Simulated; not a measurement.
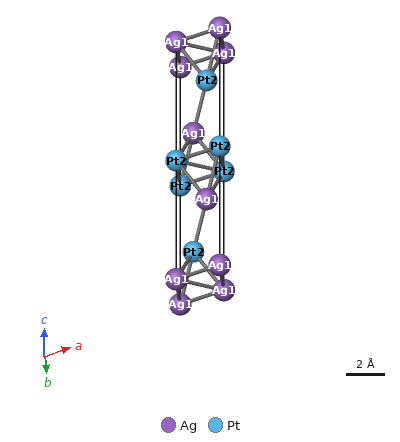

Figure 1. The structure as given in the input (ball-and-stick view of the cell 3 times as large as that of the calculation, set on its symmetry axes, seen at an oblique angle; atoms are numbered from 1 in the order of the input). Near neighbours in the crystal (not all of them lie inside the picture): Ag has 6 Ag at 2.80 Å and 6 Pt at 2.87 Å; Pt has 6 Ag at 2.87 Å and 6 Pt at 2.80 Å.

Run report: AgPt, single-point calculation

AgPt (R-3m, 2 atoms in the cell), computed with DFT, PBE, PAW with the program's default frozen-core files, scalar-relativistic, spin-polarised.

The structure derives from a Materials Project entry. It belongs to a series of runs on one base structure; here: field of 3000 T on the spins, PAW files. Figures and captions count atoms from 1; the log counts them from 0 in places.

The program's output:
```
basis.fft_grid_basis auto: the FFT boxes are laid along the combinations [[1, 0, -1], [0, 1, -1], [0, 0, 1]] of the cell's own vectors, 2.795, 2.795 and 5.013 Å long. The dense box has 20×20×36 points. Along the cell's own vectors, as sized, it would have 36×36×36, 3.24 times as many. Of the 12 symmetry operations that the crystal satisfies within crystal.symmetry.tolerance (time reversal apart; of a slab, those that keep its plane) the dense box along the cell's own vectors carries 12, and the one as laid loses 8 of those. basis.fft_grid_basis: typed keeps the cell's own vectors: state it where this run's energies or levels are differenced outside the engine with another run's, or held beside a run that keeps those vectors.
Engine: dft, aarch64-unknown-linux-gnu
Pseudopotentials: kind: paw
Pseudopotential: Ag, paw, valence charge 19, recommended cutoff 420 eV (normal), Ag.paw
Pseudopotential: Pt, paw, valence charge 18, recommended cutoff 420 eV (normal), Pt.paw
Functional definition: PBE
  parameter kappa = 0.804
  parameter beta = 0.06672455060314922
  exchange = pbe_x(kappa = kappa, mu = beta*pi^2/3)
  correlation = pbe_c(beta = beta)
Crystal: 2 atoms, lattice volume = 32.120 Å³
Basis set: ecut = 420 eV, 645 PW (Γ), FFT grids on a1−a3, a2−a3, a3, exchange–correlation on 40×40×72 points (8 copies of the dense FFT grid, shifted against one another)
Bands: 23, of which v1, the nominal top of the filled ones, is band 19 counted from 1 (18 counted from 0)
Symmetry: 12 space group operations
Space group: R-3m (ITA 166), of the structure as read, at distance tolerance 3.2e-5 Å
Magnetic group: BNS 166.97 (UNI 1327), of the structure as read, at distance tolerance 3.2e-5 Å
k-points: 189 of 1728
Non-local potential: Ag, projectors of the file, l = 0: 3, l = 1: 2, l = 2: 2, l = 3: 1
Non-local potential: Pt, projectors of the file, l = 0: 3, l = 1: 2, l = 2: 2, l = 3: 1
PAW form: soft (Blöchl's): semilocal exchange-correlation on the pseudo side does not see the compensation charge
PAW one-centre angular grid: Ag, 590 points (default); XC on 64 Gauss nodes
PAW one-centre angular grid: Pt, 590 points (default); XC on 64 Gauss nodes
Initial density: superposition of atomic densities (chi_scale 0.1, normalization cell)
Starting moments: Σ|m| = 0.05 μB on 1 of 2 sites
Magnetic field: 3000 T along the axis of the moments, on the spin alone (173.6515 meV per μB along it)
Initial wavefunctions: pseudopotential atomic-orbital guess
Functional: x = pbe(κ = 0.804, μ = 0.2195149727645171), c = pbe(β = 0.06672455060314922)
SCF iter   1: F=—  HF=-20114.241773 eV  |F-HF|=—  |Δ(HF+E_count)|=         —  Δρ=3.98e-2 (↑3.92e-2 ↓3.98e-2)  dr2=1.98e0  dr2_m=4.12e-4  M=0.084 μB ∫|m|=0.084 μB  β_m=1.00  ethr=3.10e-3  ⟨swp⟩=4.4  Hψ=32631  notcnv=0
preconditioner: auto → Kerker (q_TF=auto, 2.793 Å⁻¹)  [metal: Δε(μ)=0.031 eV  Ē_g=10.736 eV  σ=0.050 eV  W_gap=0.15  n_scr=16 (ndim 8)  ℏωp=30.0 eV  f_vac=0.000  D(μ)=0.63/eV (n_scr^D=2)]
spin=Collinear: Kerker preconditioning applied to the charge; magnetization (m = ρ↑ − ρ↓) channel mixes plain (no charge-response kernel on spin).
SCF iter   2: F=—  HF=-20113.903448 eV  |F-HF|=—  |Δ(HF+E_count)|=   3.38e-1  Δρ=2.49e-2 (↑2.49e-2 ↓2.49e-2)  dr2=7.96e-1  dr2_m=1.91e-5  M=0.090 μB ∫|m|=0.090 μB  β_m=1.00  ethr=3.10e-3  ⟨swp⟩=2.0  Hψ=13169  notcnv=0  defer=95
SCF iter   3: F=—  HF=-20113.680318 eV  |F-HF|=—  |Δ(HF+E_count)|=   2.23e-1  Δρ=7.98e-3 (↑7.93e-3 ↓7.98e-3)  dr2=6.21e-2  dr2_m=2.78e-4  M=0.104 μB ∫|m|=0.104 μB  β_m=1.00  ethr=2.15e-3  ⟨swp⟩=2.0  Hψ=13916  notcnv=0  defer=95
SCF iter   4: F=—  HF=-20113.676489 eV  |F-HF|=—  |Δ(HF+E_count)|=   3.83e-3  Δρ=3.87e-3 (↑3.87e-3 ↓3.86e-3)  dr2=2.46e-2  dr2_m=4.25e-6  M=0.106 μB ∫|m|=0.106 μB  β_m=1.00  ethr=1.68e-4  ⟨swp⟩=2.0  Hψ=12691  notcnv=0  defer=100
SCF iter   5: F=—  HF=-20113.674017 eV  |F-HF|=—  |Δ(HF+E_count)|=   2.47e-3  Δρ=1.30e-3 (↑1.19e-3 ↓1.30e-3)  dr2=2.72e-3  dr2_m=3.23e-6  M=0.104 μB ∫|m|=0.104 μB  β_m=0.30  ethr=6.65e-5  ⟨swp⟩=3.0  Hψ=16386  notcnv=0  defer=100
Mixer restart at iter 5: flushing history
spin-set hold released at iteration 5 (site moments contracting): the magnetisation degrees of freedom join the quasi-Newton model from the next iteration; the mixer history was flushed
SCF iter   6: F=—  HF=-20113.673763 eV  |F-HF|=—  |Δ(HF+E_count)|=   2.53e-4  Δρ=1.00e-3 (↑9.04e-4 ↓1.00e-3)  dr2=1.63e-3  dr2_m=4.23e-6  M=0.103 μB ∫|m|=0.103 μB  β_m=0.65  ethr=7.34e-6  ⟨swp⟩=1.0  Hψ=8898  notcnv=0  defer=100
SCF iter   7: F=—  HF=-20113.673494 eV  |F-HF|=—  |Δ(HF+E_count)|=   2.69e-4  Δρ=2.77e-4 (↑2.63e-4 ↓2.77e-4)  dr2=2.73e-4  dr2_m=2.95e-7  M=0.102 μB ∫|m|=0.102 μB  β_m=0.66  ethr=4.40e-6  ⟨swp⟩=1.3  Hψ=10058  notcnv=0  defer=100
SCF iter   8: F=—  HF=-20113.673451 eV  |F-HF|=—  |Δ(HF+E_count)|=   4.36e-5  Δρ=1.38e-4 (↑1.38e-4 ↓1.34e-4)  dr2=6.71e-5  dr2_m=1.17e-7  M=0.102 μB ∫|m|=0.102 μB  β_m=0.83  ethr=7.38e-7  ⟨swp⟩=1.0  Hψ=8594  notcnv=0  defer=100
SCF iter   9: F=—  HF=-20113.673446 eV  |F-HF|=—  |Δ(HF+E_count)|=   4.94e-6  Δρ=2.57e-5 (↑2.57e-5 ↓2.22e-5)  dr2=4.66e-7  dr2_m=7.23e-9  M=0.101 μB ∫|m|=0.101 μB  β_m=0.90  ethr=1.81e-7  ⟨swp⟩=2.2  Hψ=12278  notcnv=0  defer=100
SCF iter  10: F=—  HF=-20113.673442 eV  |F-HF|=—  |Δ(HF+E_count)|=   3.71e-6  Δρ=8.87e-6 (↑8.52e-6 ↓8.87e-6)  dr2=4.96e-8  dr2_m=2.79e-10  M=0.101 μB ∫|m|=0.101 μB  β_m=0.90  ethr=1.26e-9  ⟨swp⟩=2.5  Hψ=14912  notcnv=0  defer=100
SCF iter  11: F=—  HF=-20113.673442 eV  |F-HF|=—  |Δ(HF+E_count)|=  8.15e-10  Δρ=1.55e-6 (↑1.55e-6 ↓1.41e-6)  dr2=1.90e-9  dr2_m=1.72e-11  M=0.101 μB ∫|m|=0.101 μB  β_m=0.95  ethr=1.34e-10  ⟨swp⟩=2.0  Hψ=14498  notcnv=0  defer=100
SCF iter  12: F=—  HF=-20113.673442 eV  |F-HF|=—  |Δ(HF+E_count)|=  9.35e-10  Δρ=4.15e-7 (↑4.10e-7 ↓4.15e-7)  dr2=2.23e-10  dr2_m=1.33e-13  M=0.101 μB ∫|m|=0.101 μB  β_m=0.98  ethr=5.12e-12  ⟨swp⟩=2.6  Hψ=14004  notcnv=0  defer=100
SCF iter  13: F=-20113.673442 eV  HF=-20113.673442 eV  |F-HF|=3.64e-12  |Δ(HF+E_count)|=  2.18e-11  Δρ=8.30e-8 (↑8.30e-8 ↓7.65e-8)  dr2=7.76e-12  dr2_m=3.90e-14  M=0.101 μB ∫|m|=0.101 μB  ethr=1.00e-12  ⟨swp⟩=4.6  Hψ=25968  notcnv=0
SCF 1 converged in 13 iterations: F = -20113.673442 eV  dr2 = 7.76e-12
  greatest PAW one-centre occupation: 1.000 electrons in one spin orbital (limit 2), on the Ag atom at site 0 (counted from 0), in its partial waves of l = 0
```

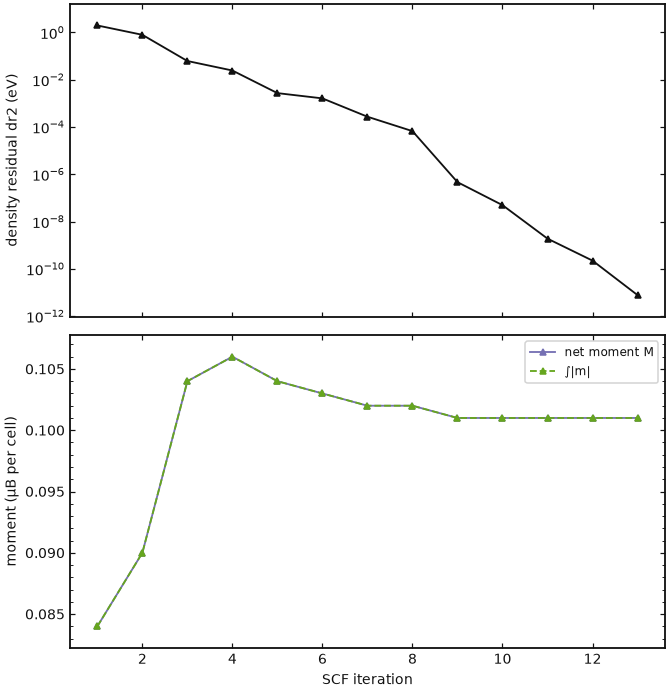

Figure 2. Convergence of the self-consistent field: density residual dr2 and magnetic moment against the SCF iteration. The residual falls at every step. The net moment stays at 0.1 μB per cell.

```
SCF converged after 13 iterations
Magnetization: 0.1013 μB (18.5506 up, 18.4494 down)
Absolute magnetization: 0.1013 μB (∫|ρ↑−ρ↓|, with the PAW one-centre terms)
Spin contamination: 0.0000 ħ² per cell (⟨S²⟩ above its minimum at these occupations)
Per-site moments (μB) at R_I (Å): [(0.016461511854005503, 1.1530801230095815), (0.06771809409174791, 1.1530801230095815)]
Free energy (F): -20113.673442 eV
Harris-Foulkes:  -20113.673442 eV  (|F-HF|=3.64e-12)
Internal energy: -20113.667177 eV  (E = F + TS)
E sigma→0 (E₀):  -20113.670310 eV
Entropy (-TS):   -0.006265 eV (-3.132 meV/atom)
Fermi energy:    19.859255 eV
--- Per-component energies (eV) ---
  E_band       = -364.515216
  E_kinetic    = 1165.403095
  E_local      = -3656.454904  (includes V_loc(G=0)·N_el)
  E_nonlocal   = 280.150114
  E_hartree    = 1542.223831
  E_xc         = -446.900588
  E_vxc        = -538.095457  (∫ρ·V_xc dr)
  E_paw        = -13356.044079  (= ΣΔE_a)
  E_vpaw       = -699.948614  (= ΣTr[D̂ρ^β])
  E_aug_tail   = 0.000515  (compensation charges beyond the density's cutoff)
  E_zeeman     = -0.017586  (= −μ_B·B·M)
  E_ewald      = -5642.027574
  E_smearing   = -0.006265  (= −TS)
  E_closure    = 0.000000  (closes the sum)
  Σ components = -20113.673442   (vs F -20113.673442, Δ=0.00e0)
--- Forces (eV/Å), atoms counted from 1 ---
  atom   1  Ag     0.00000000     0.00000000     0.00000000
  atom   2  Pt    -0.00000000     0.00000000    -0.00000000
  max |Σ_I F_I| component: 4.04e-28 eV/Å
--- Stress (GPa, compression-positive) ---
        3.818980       0.000000       0.000000
        0.000000       3.818980      -0.000000
        0.000000      -0.000000       3.804139
  P = ⅓ Tr σ = 3.8140 GPa (38.140 kbar)
--- Band table (eV; the first three rows and the last of 378) ---
  k-point 0 ↑: bands = ["-78.2932", "-72.0168", "-35.4795", "-35.4210", "-35.4210", "-32.4413", "-32.4413", "-32.3543", "10.9611", "13.2373", "15.1500", "15.1500", "15.5518", "15.9425", "15.9425", "17.1721", "17.1721", "19.1529", "19.1529", "19.2769", "24.2088", "34.8139", "35.3844"]
  k-point 1 ↑: bands = ["-78.2918", "-72.0155", "-35.4776", "-35.4334", "-35.4241", "-32.4638", "-32.4469", "-32.3519", "11.2000", "13.4077", "15.0746", "15.2644", "15.6354", "15.7958", "15.9882", "17.0092", "17.2842", "18.1087", "19.0911", "20.5534", "24.2581", "35.0672", "35.5895"]
  k-point 2 ↑: bands = ["-78.2882", "-72.0121", "-35.4727", "-35.4672", "-35.4325", "-32.5248", "-32.4620", "-32.3452", "11.8735", "13.8359", "14.9214", "15.3956", "15.5860", "15.8472", "16.0665", "16.6746", "17.3188", "17.6655", "18.9221", "21.8893", "24.5682", "34.1139", "36.1375"]
  k-point 188 ↓: bands = ["-77.9104", "-71.6601", "-35.1157", "-35.0655", "-35.0655", "-32.0478", "-32.0478", "-31.9763", "12.4864", "13.5248", "15.5901", "15.5903", "15.5903", "16.5152", "16.7946", "16.7946", "17.1211", "17.1211", "19.2229", "19.2229", "31.2218", "32.4039", "36.0840"]
```

The run was set up as follows.

The input:
```yaml
crystal:
  lattice:
    - [1.3976728764, 0.8069468114, 4.7464981863]
    - [-1.3976728764, 0.8069468114, 4.7464981863]
    - [0.0, -1.6138936228, 4.7464981863]
  atoms:
    - { symbol: Ag, position: [0.0, 0.0, 0.0] }
    - { symbol: Pt, position: [0.5, 0.5, 0.5], spin: 0.05 }
magnetization:
  spin_polarized: true
  magnetic_field: 3000
kpoints:
  mp_grid: { grid: [12, 12, 12] }
scf:
  occupations: { method: fermi_dirac, width: 0.05 }
  convergence: { dr2_threshold: 1.0e-10 }
  lower_state_search: "off"
hamiltonian:
  xc: pbe
  pseudopotentials: { kind: paw }
output:
  forces: true
  stress: true
  eigenvalues: true
```

Run as:
```bash
dft run input.yaml --threads 1 --pin off --max-ram 3072MiB --backend cpu --events-out ev --progress --plain --runs-dir out
```

Results in brief:

```tsv
quantity	value
outcome	converged
space group (tolerance 0.01 Å)	R-3m (166)
electrons treated	37
free energy	−20113.6734 eV
Fermi energy	19.859 eV
net moment of the cell	0.10 μB
integrated absolute moment	0.10 μB
pressure	3.81 GPa
largest force (length of the vector)	under 0.001 eV/Å
hardware	1 thread of Arm Neoverse N1, 98 GiB of memory available, shared host
wall time	31 s
peak memory	0.5 GiB
```

Spin–orbit coupling is left out, which matters for Pt.
